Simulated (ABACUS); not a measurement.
## Geometry relaxation, with input and output: MgO (part 2 of 2)

The same run, continued: MgO (2 atoms in the cell); Kohn-Sham DFT of a periodic cell, LDA, PseudoDojo NC SR 0.4.1 LDA standard, no spin polarisation (ABACUS 3.10.1); cutoff 1142.88 eV, 9×9×9 k-mesh, fermi-dirac of 0.05 eV. The structure derives from a Materials Project entry.

Geometry of the input (Å; fractional positions):
```
0.0000  2.0970  2.0970
2.0970  0.0000  2.0970
2.0970  2.0970  0.0000
Mg 0.0000  0.0000  0.0000
O  0.5000  0.5000  0.5000
```

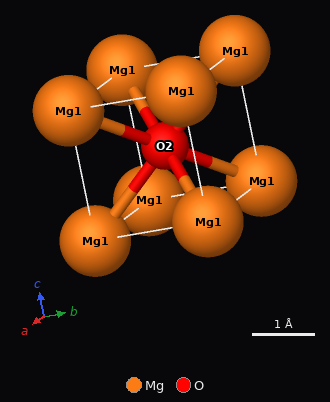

Figure 1. The geometry at step 1 of the log (ball-and-stick view of the cell of the calculation, seen slightly off an axis; atoms are numbered from 1 in the order of the input).

What the program printed, continued:
```
----------------------------------------------------------
 E_KohnSham     -151.8253502434      -2065.6898641562
 E_Harris       -151.8249405428      -2065.6842898926
 E_Fermi        0.7160983756         9.7430182362
----------------------------------------------------------

 PW ALGORITHM --------------- ION=   1  ELEC=   7--------------------------------

 Density error is 1.35355289268e-08
                          Error Threshold = 3.76533582837e-10
----------------------------------------------------------
     Energy           Rydberg                 eV
----------------------------------------------------------
 E_KohnSham     -151.8253502504      -2065.6898642517
 E_Harris       -151.8252736782      -2065.6888224325
 E_Fermi        0.7161105140         9.7431833877
----------------------------------------------------------

 PW ALGORITHM --------------- ION=   1  ELEC=   8--------------------------------

 Density error is 4.38866850567e-11
                          Error Threshold = 8.45970557926e-11
----------------------------------------------------------
     Energy           Rydberg                 eV
----------------------------------------------------------
 E_KohnSham     -151.8253502517      -2065.6898642684
 E_KS(sigma->0) -151.8253502517      -2065.6898642684
 E_Harris       -151.8253891879      -2065.6903940225
 E_band         -21.6225915155       -294.1904501369
 E_one_elec     -73.7834900807       -1003.8758834240
 E_Hartree      41.0133591334        558.0153783342
 E_xc           -23.8804536163       -324.9102400058
 E_Ewald        -95.1747656881       -1294.9191191728
 E_entropy(-TS) 0.0000000000         0.0000000000
 E_descf        0.0000000000         0.0000000000
 E_exx          0.0000000000         0.0000000000
 E_Fermi        0.7161132750         9.7432209536
----------------------------------------------------------

 charge density convergence is achieved
 final etot is -2065.6898643 eV
 EFERMI = 9.7432209536 eV

 STATE ENERGY(eV) AND OCCUPATIONS    NSPIN == 1
[... levels at 9 further k points ...]

------------------------------------------------------------------------------------------
 TOTAL-FORCE (eV/Angstrom)
------------------------------------------------------------------------------------------
                       Mg1         0.0000000000         0.0000000000         0.0000000000
                        O1         0.0000000000         0.0000000000         0.0000000000
------------------------------------------------------------------------------------------

----------------------------------------------------------------
 TOTAL-STRESS (KBAR)
----------------------------------------------------------------
       -38.9912977796        -0.0000000000        -0.0000000000
         0.0000000000       -38.9912977796        -0.0000000000
         0.0000000000        -0.0000000000       -38.9912977796
----------------------------------------------------------------
 TOTAL-PRESSURE: -38.991298 KBAR

 Largest gradient in force is 0.000000 eV/A.
 Threshold is 0.010000 eV/A.

 Largest gradient in stress is 38.991298 kbar.
 Threshold is 1.000000 kbar.

 Relaxation is not converged yet!
CARTESIAN COORDINATES ( UNIT =       5.604186553700 Bohr ).
    atom                   x                   y                   z     mag                  vx                  vy                  vz
tauc_Mg1            0.0000000000        0.0000000000        0.0000000000  0.0000        0.0000000000        0.0000000000        0.0000000000
tauc_O1            0.6991724893        0.6991724893        0.6991724893  0.0000        0.0000000000        0.0000000000        0.0000000000

                          Volume (Bohr^3) = 120.315268
                             Volume (A^3) = 17.828862

 Lattice vectors: (Cartesian coordinate: in unit of a_0)
            +0.000000           +0.699172           +0.699172
            +0.699172           +0.000000           +0.699172
            +0.699172           +0.699172           -0.000000
 Reciprocal vectors: (Cartesian coordinate: in unit of 2 pi/a_0)
            -0.715131           +0.715131           +0.715131
            +0.715131           -0.715131           +0.715131
            +0.715131           +0.715131           -0.715131

 -------------------------------------------
 STEP OF RELAXATION : 2
 -------------------------------------------

[... set-up of the moved cell ...]

 PW ALGORITHM --------------- ION=   2  ELEC=   1--------------------------------
 Notice: Threshold on eigenvalues was too large.
 hsover_error=0.160000 > DRHO=0.000058
 Origin diag ethr = 0.010000
 New diag ethr = 0.000000

 Density error is 0.000005469668
                          Error Threshold = 0.000000364193
----------------------------------------------------------
     Energy           Rydberg                 eV
----------------------------------------------------------
 E_KohnSham     -151.8446562660      -2065.9525360691
 E_Harris       -151.8256623236      -2065.6941102252
 E_Fermi        0.7790112062         10.5989912104
----------------------------------------------------------

[... 2 further cycles ...]
 PW ALGORITHM --------------- ION=   2  ELEC=   4--------------------------------

 Density error is 0.000000003009
                          Error Threshold = 0.000000019324
----------------------------------------------------------
     Energy           Rydberg                 eV
----------------------------------------------------------
 E_KohnSham     -151.8256581232      -2065.6940530751
 E_KS(sigma->0) -151.8256581232      -2065.6940530751
 E_Harris       -151.8258126070      -2065.6961549351
 E_band         -21.1001166025       -287.0818142586
 E_one_elec     -72.1191240191       -981.2310214279
 E_Hartree      40.4679905510        550.5952581044
 E_xc           -23.9197044963       -325.4442756257
 E_Ewald        -96.2548201589       -1309.6140141259
 E_entropy(-TS) 0.0000000000         0.0000000000
 E_descf        0.0000000000         0.0000000000
 E_exx          0.0000000000         0.0000000000
 E_Fermi        0.7795405169         10.6061928523
----------------------------------------------------------

 charge density convergence is achieved
 final etot is -2065.69405307506 eV
 EFERMI = 10.60619285231 eV

 STATE ENERGY(eV) AND OCCUPATIONS    NSPIN == 1
[... levels at 9 further k points ...]

------------------------------------------------------------------------------------------
 TOTAL-FORCE (eV/Angstrom)
------------------------------------------------------------------------------------------
                       Mg1         0.0000000000         0.0000000000         0.0000000000
                        O1         0.0000000000         0.0000000000         0.0000000000
------------------------------------------------------------------------------------------

----------------------------------------------------------------
 TOTAL-STRESS (KBAR)
----------------------------------------------------------------
        18.0331412211         0.0000000000        -0.0000000000
         0.0000000000        18.0331412211        -0.0000000000
         0.0000000000        -0.0000000000        18.0331412211
----------------------------------------------------------------
 TOTAL-PRESSURE: 18.033141 KBAR

 Largest gradient in force is 0.000000 eV/A.
 Threshold is 0.010000 eV/A.

 Largest gradient in stress is 18.033141 kbar.
 Threshold is 1.000000 kbar.

 Relaxation is not converged yet!
CARTESIAN COORDINATES ( UNIT =       5.604186553700 Bohr ).
    atom                   x                   y                   z     mag                  vx                  vy                  vz
tauc_Mg1            0.0000000000        0.0000000000        0.0000000000  0.0000        0.0000000000        0.0000000000        0.0000000000
tauc_O1            0.7016238783        0.7016238783        0.7016238783  0.0000        0.0000000000        0.0000000000        0.0000000000

                          Volume (Bohr^3) = 121.585233
                             Volume (A^3) = 18.017051

 Lattice vectors: (Cartesian coordinate: in unit of a_0)
            -0.000000           +0.701624           +0.701624
            +0.701624           +0.000000           +0.701624
            +0.701624           +0.701624           +0.000000
 Reciprocal vectors: (Cartesian coordinate: in unit of 2 pi/a_0)
            -0.712633           +0.712633           +0.712633
            +0.712633           -0.712633           +0.712633
            +0.712633           +0.712633           -0.712633

 -------------------------------------------
 STEP OF RELAXATION : 3
 -------------------------------------------

[... set-up of the moved cell ...]

 PW ALGORITHM --------------- ION=   3  ELEC=   1--------------------------------
 Notice: Threshold on eigenvalues was too large.
 hsover_error=0.160000 > DRHO=0.000015
 Origin diag ethr = 0.010000
 New diag ethr = 0.000000

 Density error is 0.000008899264
                          Error Threshold = 0.000000096699
----------------------------------------------------------
     Energy           Rydberg                 eV
----------------------------------------------------------
 E_KohnSham     -151.8257334734      -2065.6950782683
 E_Harris       -151.8502147494      -2066.0281631160
 E_Fermi        0.7603499369         10.3450916160
----------------------------------------------------------

[... 2 further cycles ...]
 PW ALGORITHM --------------- ION=   3  ELEC=   4--------------------------------

 Density error is 0.000000006982
                          Error Threshold = 0.000000002585
----------------------------------------------------------
     Energy           Rydberg                 eV
----------------------------------------------------------
 E_KohnSham     -151.8257351102      -2065.6951005377
 E_KS(sigma->0) -151.8257351102      -2065.6951005377
 E_Harris       -151.8258982400      -2065.6973200325
 E_band         -21.2634851501       -289.3045573795
 E_one_elec     -72.6370756958       -988.2781155197
 E_Hartree      40.6372996166        552.8988261193
 E_xc           -23.9074415780       -325.2774300624
 E_Ewald        -95.9185174531       -1305.0383810749
 E_entropy(-TS) 0.0000000000         0.0000000000
 E_descf        0.0000000000         0.0000000000
 E_exx          0.0000000000         0.0000000000
 E_Fermi        0.7596796496         10.3359718898
----------------------------------------------------------

 charge density convergence is achieved
 final etot is -2065.69510053775 eV
 EFERMI = 10.33597188980 eV

 STATE ENERGY(eV) AND OCCUPATIONS    NSPIN == 1
 1/9 kpoint (Cartesian) = 0.00000 0.00000 0.00000 (1639 pws)
       1     -63.242177       0.002743
       2     -30.652413       0.002743
       3     -30.652413       0.002743
       4     -30.652413       0.002743
       5      -8.979800       0.002743
       6       8.146152       0.002743
       7       8.146152       0.002743
       8       8.146152       0.002743
       9      13.193876       0.000000
      10      24.037850       0.000000
      11      24.037850       0.000000
      12      24.037850       0.000000

 2/9 kpoint (Cartesian) = 0.07918 0.07918 0.07918 (1606 pws)
       1     -63.240852       0.021948
       2     -30.664692       0.021948
       3     -30.653631       0.021948
       4     -30.653631       0.021948
       5      -8.831314       0.021948
       6       7.352780       0.021948
       7       8.058615       0.021948
       8       8.058615       0.021948
       9      13.929357       0.000000
      10      22.560720       0.000000
      11      24.337350       0.000000
      12      24.337350       0.000000

 3/9 kpoint (Cartesian) = 0.15836 0.15836 0.15836 (1612 pws)
       1     -63.237497       0.021948
       2     -30.695601       0.021948
       3     -30.656709       0.021948
       4     -30.656709       0.021948
       5      -8.430694       0.021948
       6       5.798256       0.021948
       7       7.845598       0.021948
       8       7.845598       0.021948
       9      15.215091       0.000000
      10      21.005074       0.000000
      11      24.856636       0.000000
      12      24.856636       0.000000

 4/9 kpoint (Cartesian) = 0.23754 0.23754 0.23754 (1616 pws)
       1     -63.233681       0.021948
       2     -30.730439       0.021948
       3     -30.660205       0.021948
       4     -30.660205       0.021948
       5      -7.921022       0.021948
       6       4.329577       0.021948
       7       7.616766       0.021948
       8       7.616766       0.021948
       9      15.991967       0.000000
      10      20.596231       0.000000
      11      24.826553       0.000000
      12      24.826553       0.000000

 5/9 kpoint (Cartesian) = 0.31673 0.31673 0.31673 (1616 pws)
       1     -63.231189       0.021948
       2     -30.753003       0.021948
       3     -30.662484       0.021948
       4     -30.662484       0.021948
       5      -7.546511       0.021948
       6       3.432646       0.021948
       7       7.474157       0.021948
       8       7.474157       0.021948
       9      16.139599       0.000000
      10      20.889886       0.000000
      11      24.586989       0.000000
      12      24.586989       0.000000

 6/9 kpoint (Cartesian) = 0.00000 0.00000 0.15836 (1611 pws)
       1     -63.240412       0.016461
       2     -30.663918       0.016461
       3     -30.656404       0.016461
       4     -30.656404       0.016461
       5      -8.784099       0.016461
       6       7.281084       0.016461
       7       7.949625       0.016461
       8       7.949625       0.016461
       9      14.170147       0.000000
      10      22.110899       0.000000
      11      24.470365       0.000000
      12      24.470365       0.000000

[... levels at 3 further k points ...]

------------------------------------------------------------------------------------------
 TOTAL-FORCE (eV/Angstrom)
------------------------------------------------------------------------------------------
                       Mg1         0.0000000000         0.0000000000         0.0000000000
                        O1         0.0000000000         0.0000000000         0.0000000000
------------------------------------------------------------------------------------------

----------------------------------------------------------------
 TOTAL-STRESS (KBAR)
----------------------------------------------------------------
        -0.2918631595        -0.0000000000         0.0000000000
         0.0000000000        -0.2918631595        -0.0000000000
         0.0000000000        -0.0000000000        -0.2918631595
----------------------------------------------------------------
 TOTAL-PRESSURE: -0.291863 KBAR

 Largest gradient in force is 0.000000 eV/A.
 Threshold is 0.010000 eV/A.

 Largest gradient in stress is 0.291863 kbar.
 Threshold is 1.000000 kbar.

 Relaxation is converged!

 --------------------------------------------
 !FINAL_ETOT_IS -2065.6951005377486581 eV
 --------------------------------------------
```

Trajectory as extended XYZ (Å, eV, eV/Å), 3 frames, from step=0 to step=2:
```
2
Lattice="0.0000 2.0970 2.0970 2.0970 0.0000 2.0970 2.0970 2.0970 0.0000" Properties=species:S:1:pos:R:3:forces:R:3 step=0 energy=-2065.68986 pressure_GPa=-3.90
Mg    0.0000    0.0000    0.0000    0.0000   0.0000   0.0000
O     2.0970    2.0970    2.0970    0.0000   0.0000   0.0000
2
Lattice="0.0000 2.0735 2.0735 2.0735 0.0000 2.0735 2.0735 2.0735 -0.0000" Properties=species:S:1:pos:R:3:forces:R:3 step=1 energy=-2065.69405 pressure_GPa=1.80
Mg    0.0000    0.0000    0.0000    0.0000   0.0000   0.0000
O     2.0735    2.0735    2.0735    0.0000   0.0000   0.0000
2
Lattice="-0.0000 2.0807 2.0807 2.0807 0.0000 2.0807 2.0807 2.0807 0.0000" Properties=species:S:1:pos:R:3:forces:R:3 step=2 energy=-2065.69510 pressure_GPa=-0.03
Mg    0.0000    0.0000    0.0000    0.0000   0.0000   0.0000
O     2.0807    2.0807    2.0807    0.0000   0.0000   0.0000
```

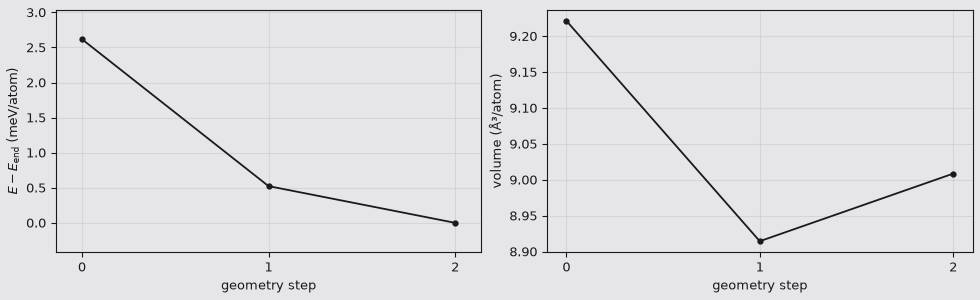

Figure 2. Progress of the relaxation, step by step (steps are counted from 0).

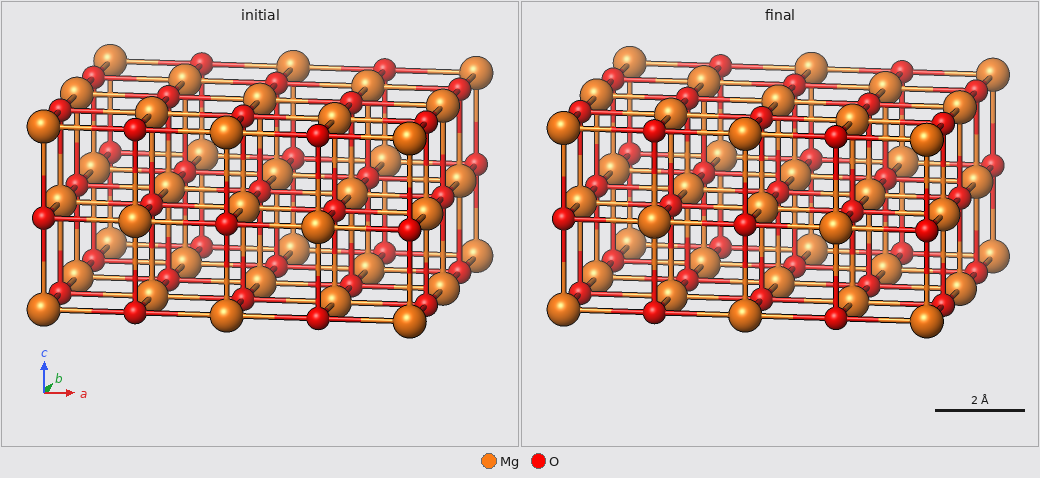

Figure 3. Before (left) and after (right) the relaxation, at one scale (ball-and-stick view of the cell 4 times as large as that of the calculation, set on its symmetry axes, repeated 2 × 2 × 1, seen slightly off an axis). The atoms keep their places relative to the cell (all moves are under 0.005 Å). The volume changes by −2.3 %, with a = b = c 4.194 → 4.161 Å (−0.8 %). Among the contacts that change: Mg1–O2 2.097 → 2.081 Å. The space group stays Fm-3m (No. 225). The energy falls by 2.6 meV per atom in 2 geometry steps. All forces vanish by symmetry, so only the cell relaxes. Pressure: −3.90 GPa at the start and −0.03 GPa at the end. (Atoms are counted from 1 in the order of the input.)

Summary:

| quantity | value |
| --- | --- |
| outcome | converged |
| space group (tolerance 0.01 Å) | Fm-3m (225) |
| electrons treated | 16 |
| free energy | −2065.6951 eV |
| Fermi energy | 10.336 eV |
| gap on the k-point mesh | 5.05 eV |
| pressure | −0.03 GPa |
| final volume | 18.02 Å³ |
| largest force (length of the vector) at the end | under 0.001 eV/Å |
| final cell | a = 2.943 Å, b = 2.943 Å, c = 2.943 Å, α = 60.00°, β = 60.00°, γ = 60.00° |

Hardware: 4 MPI ranks of Intel Xeon 6975P-C (Granite Rapids). The host was shared with other jobs.
